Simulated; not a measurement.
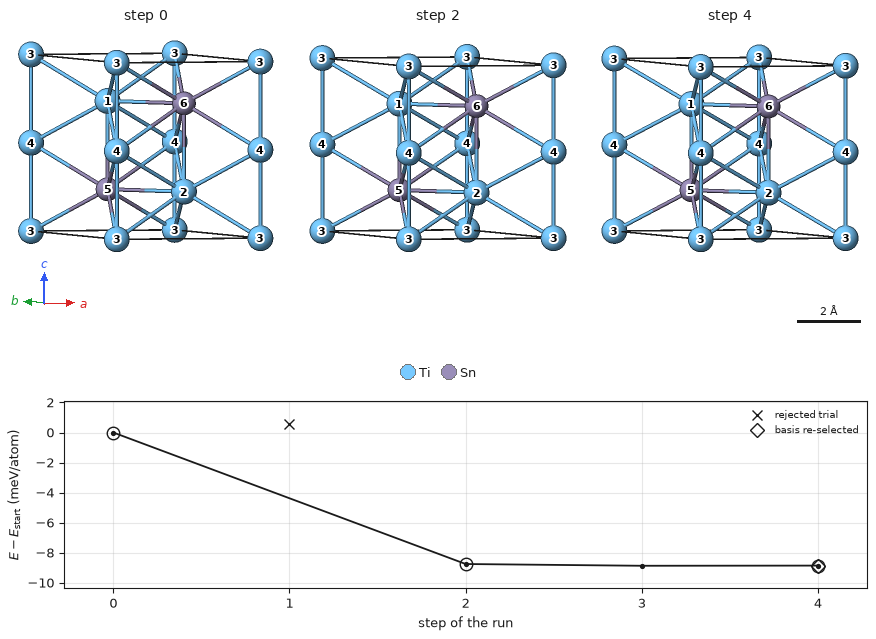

Frames of a relaxation of a crystal of Ti₂Sn (set up in P6_3/mmc), marked on the history of the run. The picture is a ball-and-stick view of the cell of the calculation, seen from a free direction.

Theory: DFT PBEsol, scalar-relativistic, plane waves, PAW. (plane-wave cutoff 420 eV; k-point mesh 12 × 12 × 6; occupations gaussian; smearing width 0.01 eV; no spin polarisation; cell and atoms relaxed; force threshold 0.005 eV/Å; at most 80 steps)

Question: Describe the path.

Answer: The atoms keep their places relative to the cell (all moves are under 0.005 Å). The volume changes by −0.7 %, with a = b 4.653 → 4.692 Å (+0.8 %), c 5.700 → 5.565 Å (−2.4 %). Near-neighbour distances that change, for instance: Ti1–Sn5 2.850 → 2.782 Å, Ti3–Ti4 2.850 → 2.782 Å, Ti1–Sn6 2.686 → 2.709 Å, Ti1–Ti3 3.041 → 3.045 Å. The space group stays P6_3/mmc (No. 194). The energy falls by 8.9 meV per atom in 2 accepted moves (4 points after the start). All forces vanish by symmetry, so only the cell relaxes. Pressure: −0.53 GPa at the start and 0.04 GPa at the end. The line search rejected the trial step at point 1 of the run, counted from 0. At 1 point the geometry stayed and the basis and grid were re-selected for the new cell (energy shift of less than 0.05 meV per atom at most each time). The run took 36 s on 1 thread of AMD EPYC 9R45 96-Core Processor (Zen 5), on a shared host, peak memory 0.65 GiB. From step 0 to 2: volume −0.5 %, energy −8.8 meV per atom. From step 2 to 4: volume −0.2 %, energy −0.1 meV per atom.

| step | E − E(0), meV/atom | pressure, GPa | volume, Å³/atom | note |
| --- | --- | --- | --- | --- |
| 0 | 0.00 | -0.53 | 17.812 |  |
| 1 | 0.57 | 1.53 | 17.485 | rejected |
| 2 | -8.75 | -0.25 | 17.729 |  |
| 3 | -8.87 | 0.04 | 17.685 |  |
| 4 | -8.86 | 0.04 | 17.685 | same geometry, new basis |
